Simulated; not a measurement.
# Two runs on Ge

System: Ge (2 atoms in the cell).
Method of run A: DFT r2SCAN, scalar-relativistic, plane waves, PAW, no spin polarisation.

The structure derives from a Materials Project entry. Text and figures count atoms from 1; the logs count them from 0 in places.

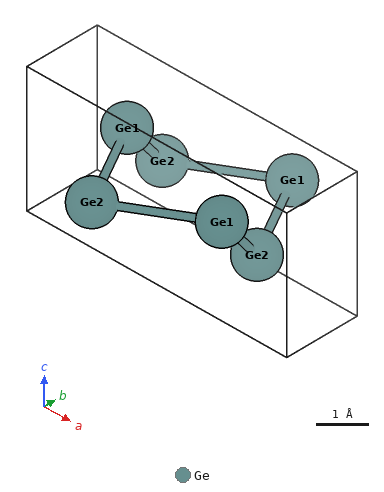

Figure 1. The structure (ball-and-stick view of the cell 2 times as large as that of the calculation, set on its symmetry axes, seen slightly off an axis; atoms are numbered from 1 in the order of the input). An atom can appear more than once, as a periodic image.

Input file, run A:
```yaml
crystal:
  lattice:
    - [-2.495898, 2.62212406, 1.38392974]
    - [2.495898, -2.67960194, 1.48996426]
    - [2.495898, 2.67960194, -1.48996426]
  atoms:
    - { symbol: Ge, position: [0.185943, 0.935943, 0.25] }
    - { symbol: Ge, position: [0.814057, 0.064057, 0.75] }
basis:
  ecutwfc: 500
kpoints:
  mp_grid: { grid: [20, 20, 20] }
hamiltonian:
  xc: r2scan
scf:
  occupations: { method: gaussian, width: 0.15 }
output:
  forces: true
  stress: true
  eigenvalues: true
```

Launched with:
```bash
dft run input.yaml --threads 1 --pin off --max-ram 2560MiB --backend cpu --events-out ev --progress --plain --runs-dir out
```

Hardware: 1 thread of Intel Xeon @ 2.70GHz, 189 GiB of memory available, shared host.

Output, shortened to warnings, some set-up lines, iterations and results (run A):
```
Basis set: ecut = 500 eV, 969 PW (Γ), exchange–correlation on 120×120×120 points (64 copies of the dense FFT grid, shifted against one another)
Symmetry: 4 space group operations
k-points: 2112 of 8000
Initial density: superposition of atomic densities (neutral atoms: chi_scale 0, normalization atom), corrected by the library's trained network
[...]
SCF iter   1: F=—  HF=-8605.030609 eV  |F-HF|=—  |Δ(HF+E_count)|=         —  Δρ=6.83e-3  dr2=5.65e-3  dr2_τ=1.44e-3  ethr=1.77e-3  ⟨swp⟩=5.1  Hψ=156008  notcnv=0
SCF iter   2: F=—  HF=-8605.053567 eV  |F-HF|=—  |Δ(HF+E_count)|=   2.30e-2  Δρ=2.43e-3  dr2=1.02e-3  dr2_τ=2.25e-5  ethr=2.02e-5  ⟨swp⟩=2.0  Hψ=92013  notcnv=0  defer=174
SCF iter   3: F=—  HF=-8605.054047 eV  |F-HF|=—  |Δ(HF+E_count)|=   4.79e-4  Δρ=1.60e-3  dr2=5.21e-4  dr2_τ=6.50e-6  ethr=3.65e-6  ⟨swp⟩=1.0  Hψ=37740  notcnv=0  defer=174
SCF iter   4: F=—  HF=-8605.054308 eV  |F-HF|=—  |Δ(HF+E_count)|=   2.61e-4  Δρ=2.79e-4  dr2=3.28e-5  dr2_τ=2.88e-7  ethr=1.86e-6  ⟨swp⟩=2.0  Hψ=46252  notcnv=0  defer=174
SCF iter   5: F=—  HF=-8605.054323 eV  |F-HF|=—  |Δ(HF+E_count)|=   1.53e-5  Δρ=6.15e-5  dr2=1.76e-6  dr2_τ=8.82e-9  ethr=1.17e-7  ⟨swp⟩=2.0  Hψ=46230  notcnv=0  defer=174
SCF iter   6: F=-8605.054324 eV  HF=-8605.054324 eV  |F-HF|=5.28e-11  |Δ(HF+E_count)|=   6.80e-7  Δρ=8.43e-6  dr2=2.63e-8  dr2_τ=2.02e-10  ethr=3.57e-10  ⟨swp⟩=3.5  Hψ=145565 …
SCF 1 converged in 6 iterations: F = -8605.054324 eV  dr2 = 2.63e-8
SCF converged after 6 iterations
Free energy (F): -8605.054324 eV
Harris-Foulkes:  -8605.054324 eV  (|F-HF|=5.28e-11)
Internal energy: -8605.045513 eV  (E = F + TS)
E sigma→0 (E₀):  -8605.049918 eV
Entropy (-TS):   -0.008811 eV (-4.405 meV/atom)
Fermi energy:    10.695033 eV
--- Per-component energies (eV) ---
  E_band       = -250.533135
  E_kinetic    = 220.399129
  E_local      = -4330.612646  (includes V_loc(G=0)·N_el)
  E_nonlocal   = 835.399588
  E_hartree    = 1897.275054
  E_xc         = -137.946191
  E_vxc        = -135.729809  (∫ρ·V_xc dr)
  E_paw        = -4063.497077  (= ΣΔE_a)
  E_vpaw       = -642.322703  (= ΣTr[D̂ρ^β])
  E_aug_tail   = 0.000031  (compensation charges beyond the density's cutoff)
  E_vtau       = 7.789416  (kinetic-family band-sum trace: ∫τ·v_τ [+ j·A + Jᵃ·Aᵃ] dr)
  E_ewald      = -3023.891870
  E_core_change = -2.171532  (= ΣΔE_core)
  E_smearing   = -0.008811  (= −TS)
  E_closure    = -0.000000  (closes the sum)
  Σ components = -8605.054324   (vs F -8605.054324, Δ=0.00e0)
--- Forces (eV/Å), atoms counted from 1 ---
  atom   1  Ge     0.00000000     0.00865041    -0.08506065
  atom   2  Ge     0.00000000    -0.00865041     0.08506065
  max |Σ_I F_I| component: 1.73e-18 eV/Å
--- Stress (GPa, compression-positive) ---
       -0.820897       0.000000       0.000000
        0.000000      -2.171450       2.088281
        0.000000       2.088281      -0.925034
  P = ⅓ Tr σ = -1.3058 GPa (-13.058 kbar)
```

The input of run B differs as follows (lines with − go, lines with + come):
```diff
-    - [-2.495898, 2.62212406, 1.38392974]
-    - [2.495898, -2.67960194, 1.48996426]
-    - [2.495898, 2.67960194, -1.48996426]
+    - [-2.495898, 2.63649353, 1.41043837]
+    - [2.495898, -2.66523247, 1.46345563]
+    - [2.495898, 2.66523247, -1.46345563]
```

How does run B compare with run A?

With the same functional and potentials, run B lies 3.7 meV per atom lower. The number of SCF iterations is the same. The plane waves at Γ go from 969 to 959.

Output, shortened to warnings, some set-up lines, iterations and results (run B):
```
Basis set: ecut = 500 eV, 959 PW (Γ), exchange–correlation on 120×120×120 points (64 copies of the dense FFT grid, shifted against one another)
Symmetry: 4 space group operations
k-points: 2112 of 8000
Initial density: superposition of atomic densities (neutral atoms: chi_scale 0, normalization atom), corrected by the library's trained network
[...]
SCF iter   1: F=—  HF=-8605.038005 eV  |F-HF|=—  |Δ(HF+E_count)|=         —  Δρ=6.81e-3  dr2=5.62e-3  dr2_τ=1.44e-3  ethr=1.77e-3  ⟨swp⟩=5.1  Hψ=156051  notcnv=0
SCF iter   2: F=—  HF=-8605.060927 eV  |F-HF|=—  |Δ(HF+E_count)|=   2.29e-2  Δρ=2.41e-3  dr2=1.00e-3  dr2_τ=2.25e-5  ethr=2.01e-5  ⟨swp⟩=2.0  Hψ=92000  notcnv=0  defer=178
SCF iter   3: F=—  HF=-8605.061397 eV  |F-HF|=—  |Δ(HF+E_count)|=   4.69e-4  Δρ=1.59e-3  dr2=5.12e-4  dr2_τ=6.44e-6  ethr=3.58e-6  ⟨swp⟩=1.0  Hψ=37740  notcnv=0  defer=178
SCF iter   4: F=—  HF=-8605.061651 eV  |F-HF|=—  |Δ(HF+E_count)|=   2.54e-4  Δρ=2.67e-4  dr2=3.08e-5  dr2_τ=2.65e-7  ethr=1.83e-6  ⟨swp⟩=2.0  Hψ=46259  notcnv=0  defer=178
SCF iter   5: F=—  HF=-8605.061665 eV  |F-HF|=—  |Δ(HF+E_count)|=   1.42e-5  Δρ=6.05e-5  dr2=1.70e-6  dr2_τ=8.83e-9  ethr=1.10e-7  ⟨swp⟩=2.0  Hψ=46122  notcnv=0  defer=178
SCF iter   6: F=-8605.061666 eV  HF=-8605.061666 eV  |F-HF|=2.24e-10  |Δ(HF+E_count)|=   6.47e-7  Δρ=8.47e-6  dr2=2.59e-8  dr2_τ=2.04e-10  ethr=3.57e-10  ⟨swp⟩=3.5  Hψ=140791 …
SCF 1 converged in 6 iterations: F = -8605.061666 eV  dr2 = 2.59e-8
SCF converged after 6 iterations
Free energy (F): -8605.061666 eV
Harris-Foulkes:  -8605.061666 eV  (|F-HF|=2.24e-10)
Internal energy: -8605.052785 eV  (E = F + TS)
E sigma→0 (E₀):  -8605.057225 eV
Entropy (-TS):   -0.008881 eV (-4.441 meV/atom)
Fermi energy:    10.689004 eV
--- Per-component energies (eV) ---
  E_band       = -250.679274
  E_kinetic    = 220.387985
  E_local      = -4331.339732  (includes V_loc(G=0)·N_el)
  E_nonlocal   = 835.414290
  E_hartree    = 1897.579333
  E_xc         = -137.940778
  E_vxc        = -135.720213  (∫ρ·V_xc dr)
  E_paw        = -4063.518028  (= ΣΔE_a)
  E_vpaw       = -642.361610  (= ΣTr[D̂ρ^β])
  E_aug_tail   = 0.000034  (compensation charges beyond the density's cutoff)
  E_vtau       = 7.787456  (kinetic-family band-sum trace: ∫τ·v_τ [+ j·A + Jᵃ·Aᵃ] dr)
  E_ewald      = -3023.464358
  E_core_change = -2.171532  (= ΣΔE_core)
  E_smearing   = -0.008881  (= −TS)
  E_closure    = 0.000000  (closes the sum)
  Σ components = -8605.061666   (vs F -8605.061666, Δ=0.00e0)
--- Forces (eV/Å), atoms counted from 1 ---
  atom   1  Ge    -0.00000000     0.00465466    -0.08385313
  atom   2  Ge     0.00000000    -0.00465466     0.08385313
  max |Σ_I F_I| component: 1.39e-17 eV/Å
--- Stress (GPa, compression-positive) ---
       -0.820550       0.000000       0.000000
        0.000000      -2.277296       1.047787
        0.000000       1.047787      -1.005142
  P = ⅓ Tr σ = -1.3677 GPa (-13.677 kbar)
```

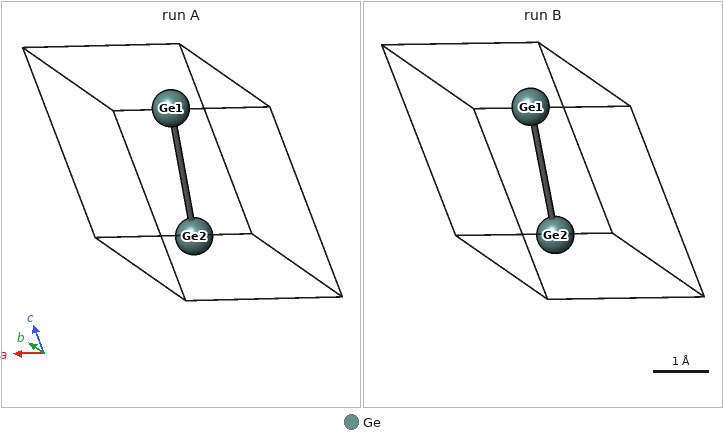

Figure 2. The two input geometries at one scale (ball-and-stick view of the reduced cell, seen at an oblique angle). The atoms keep their places relative to the cell (all moves are under 0.005 Å). The drawn cell changes at constant volume: a stays at 2.874 Å, b = c 3.876 → 3.895 Å (+0.5 %), α 80.2° → 79.7°, β 69.9° → 69.2°, γ 69.9° → 69.2°. Among the contacts that change: Ge1–Ge2 2.691 → 2.684 Å.

The two runs side by side:

```tsv
quantity	run A	run B
outcome	converged	converged
free energy per atom (eV)	−4302.5272	−4302.5308
energy per atom, smearing taken to zero (eV)	−4302.5250	−4302.5286
gap on the mesh (eV)	0.00	0.00
pressure (GPa)	−1.31	−1.37
volume per atom (Å³)	19.01	19.01
largest force (eV/Å)	0.085	0.084
SCF iterations	6	6
irreducible k-points	2112	2112
plane waves at Γ	969	959
wall time (shared host)	1.7 min	1.8 min
```
